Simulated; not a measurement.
**TlI: density, localisation and related maps**

Input

```
crystal:
  lattice:
    - [4.2532431772, 0.0, 0.0]
    - [0.0, 4.2532431772, 0.0]
    - [0.0, 0.0, 4.2532431772]
  atoms:
    - { symbol: Tl, position: [0.0, 0.0, 0.0] }
    - { symbol: I, position: [0.5, 0.5, 0.5] }
hamiltonian:
  xc: r2scan
  pseudopotentials: { kind: paw }
kpoints:
  mp_grid: { grid: [6, 6, 6] }
scf:
  occupations: { method: fermi_dirac, width: 0.05 }
output:
  forces: true
  stress: true
  eigenvalues: true
  write_density: true
  write_potential: true
  elf: true
  volumetric_format: npy
```

Launched as:

```sh
dft run input.yaml --threads 2 --pin off --max-ram 5632MiB --backend cpu --events-out ev --progress --plain --runs-dir out
```

Below, planes, directions and counts refer to the conventional cell (a = 4.25 Å, b = 4.25 Å, c = 4.25 Å, α = 90.00°, β = 90.00°, γ = 90.00°).

Space group Pm-3m.

Computed with Kohn-Sham DFT of a periodic cell, r2SCAN, built-in PAW.

In a PAW calculation such maps are meaningful between the atoms, not at the nuclei.

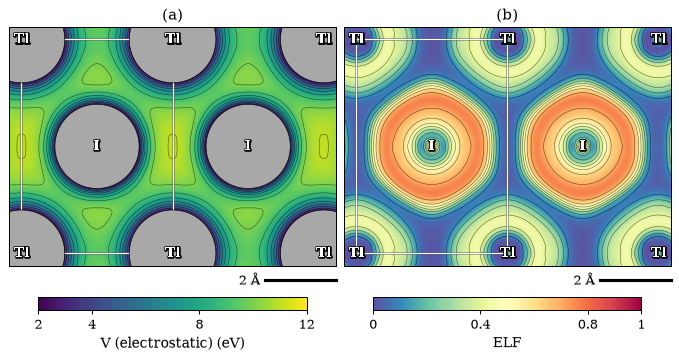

Figure 1. (a) electrostatic potential energy of an electron; (b) electron localisation function on the (011̄) plane of the conventional cell. Grey discs cover the atomic cores in the potential map.

Question: Interpret the plot.

Answer: The plane passes through Tl and I nuclei. Tl–I (3.68 Å): the ELF peaks at about 0.75 in the valence shell of I, 1.3 Å from its nucleus, and drops to about 0.10 between the two atoms. Outside the cores the potential energy rises away from the atoms and is highest about 2.1 Å from the nearest atoms; its zero is arbitrary.

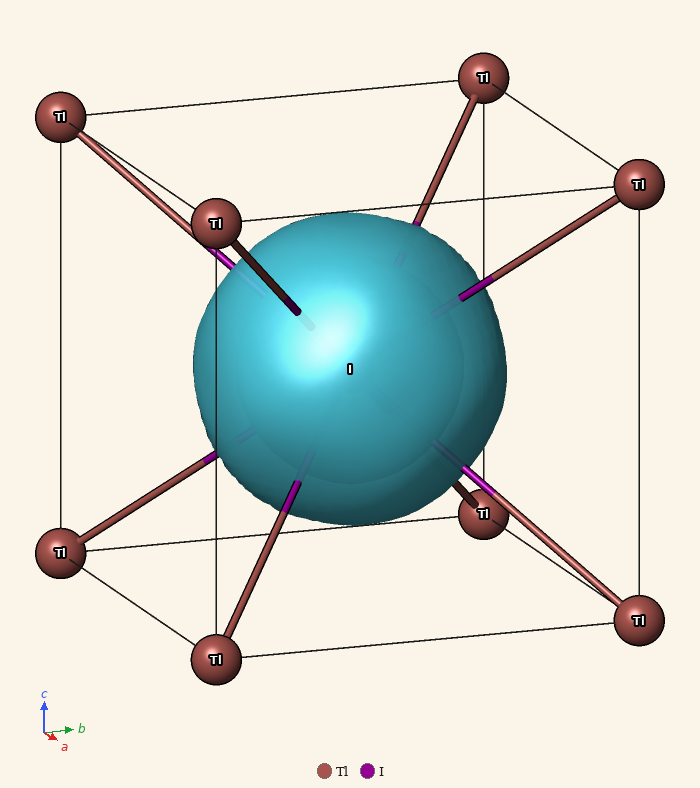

Figure 2. Isosurface of the electron localisation function at 0.7 (cyan), seen slightly off an axis. Core shells and regions of very low density are left out. Sticks mark near contacts.

Question: Where are the electrons localised?

Answer: The surface consists of one region wrapped around I (its valence shell), counted in one cell of 2 atoms. Any copies at cell faces, edges or corners count once.

Question: Does the calculation give a band gap?

Answer: It is gapped, with a Kohn–Sham gap of 2.1 eV at the computed k-points, an upper bound to the gap of this method.

Time and hardware: the r2SCAN single point behind this (2 atoms in its input) took 5.4 s of wall time on 2 threads of Arm Neoverse N1, with a peak memory of 0.47 GiB. The host was shared with other jobs. The program was a development build.
